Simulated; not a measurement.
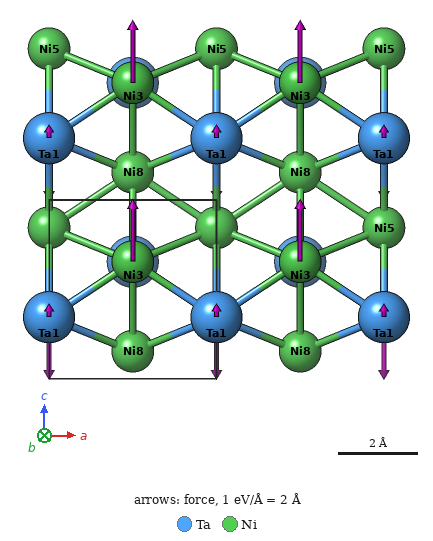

Starting geometry of crystalline TaNi3 (built on the database_59 type) (coarse preliminary run) with the computed forces as purple arrows. The picture is a ball-and-stick view of the cell of the calculation, repeated 2 × 1 × 2 with one cell outlined, seen along the b axis.

Case: structure reported for this formula (Pmmn, No. 59).

Theory: DFT PBE, scalar-relativistic, plane waves, PAW. Set-up: plane-wave cutoff 420 eV; k-point mesh 4 × 4 × 4; occupations gaussian; smearing width 0.1 eV; no spin polarisation; cell and atoms relaxed; force threshold 0.04 eV/Å; at most 70 steps.

What follows when this structure is relaxed?

Answer. It isn't relaxed: the largest force vector, on Ni atoms, is 0.80 eV/Å. The atoms end up moving mostly along the starting forces (cosine between the two patterns 0.99). The largest moves relative to the cell, 0.11 Å, are those of Ni atoms. Largest moves by element: Ni 0.11 Å, Ta 0.03 Å. The volume changes by +0.4 %, with a 4.250 → 4.251 Å (0.0 %), b 5.114 → 5.108 Å (−0.1 %), c 4.542 → 4.563 Å (+0.5 %). Near-neighbour distances that change, for instance: Ni–Ni 2.606 → 2.701 Å, Ni–Ni 2.606 → 2.532 Å, Ni–Ta 2.549 → 2.599 Å, Ni–Ta 2.606 → 2.647 Å. The space group stays Pmmn (No. 59). The energy falls by 11.7 meV per atom in 3 accepted moves (4 points after the start). Largest force component: 0.8 eV/Å at the start, 0.012 eV/Å at the end. The pressure goes from 1.36 to −0.21 GPa. At 1 point the geometry stayed and the basis and grid were re-selected for the new cell (energy shift of less than 0.05 meV per atom at most each time). The run took 84 s on 1 thread of Intel(R) Xeon(R) Platinum 8259CL CPU @ 2.50GHz (Skylake/Cascade Lake), with other jobs on the host, peak memory 0.56 GiB.
